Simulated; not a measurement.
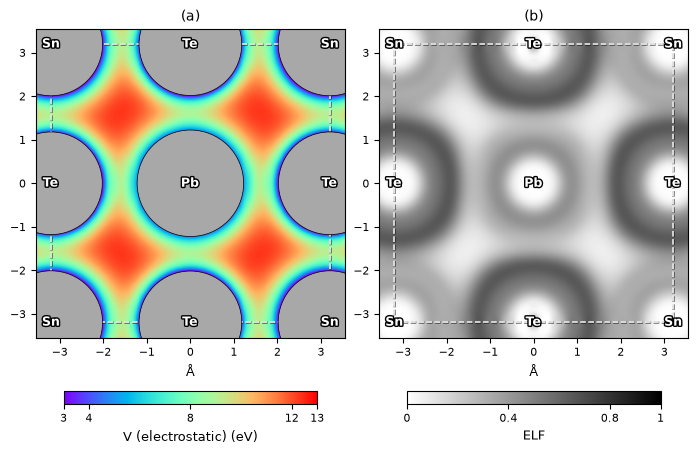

*SnTe2Pb. (a) electrostatic potential (local pseudopotential plus Hartree) felt by an electron; (b) ELF on the (11̄0) plane of the conventional cell. Grey discs cover the atomic cores in the potential map.*

Space group P4/mmm; a structure from a database of computed crystals, not necessarily the ambient phase; started from the database structure prototype, which need not be the ambient phase.

Level of theory: DFT, PBE-D4, plane waves, PAW.

Core electrons are frozen (PAW), and the valence fields are smoothed inside the atomic spheres.

```
Sn Te Pb
1.0
     4.51795    0.00000    0.00000
     0.00000    4.51795    0.00000
     0.00000    0.00000    6.40430
Sn Te Pb
1 2 1
Direct
  0.50000 0.50000 0.50000
  0.00000 0.00000 0.50000
  0.50000 0.50000 0.00000
  0.00000 0.00000 0.00000
```

> Read the bonding off the picture.

- The plane passes through Sn, Te and Pb nuclei.
- Sn–Te (3.19 Å): the ELF peaks at about 0.65 in the valence shell of Te, 1.3 Å from its nucleus, and drops to about 0.35 between the two atoms.
- Te–Pb (3.19 Å): the ELF peaks at about 0.65 in the valence shell of Te, 1.2 Å from its nucleus, and drops to about 0.25 between the two atoms.
- Outside the cores the potential energy rises away from the atoms and is highest about 2.2 Å from the nearest atoms; its zero is arbitrary.

Run time: the PBE-D4 relaxation behind this (4 atoms in its input) needed 8.4 s on 2 threads of Intel Xeon Platinum 8488C (Sapphire Rapids), with a peak memory of 0.64 GiB. Launch command: `dft run input.yaml --threads 2 --pin off --max-ram 2211MiB --backend cpu --events-out ev --progress --plain --runs-dir out`. The host was shared, and the program was a development build.
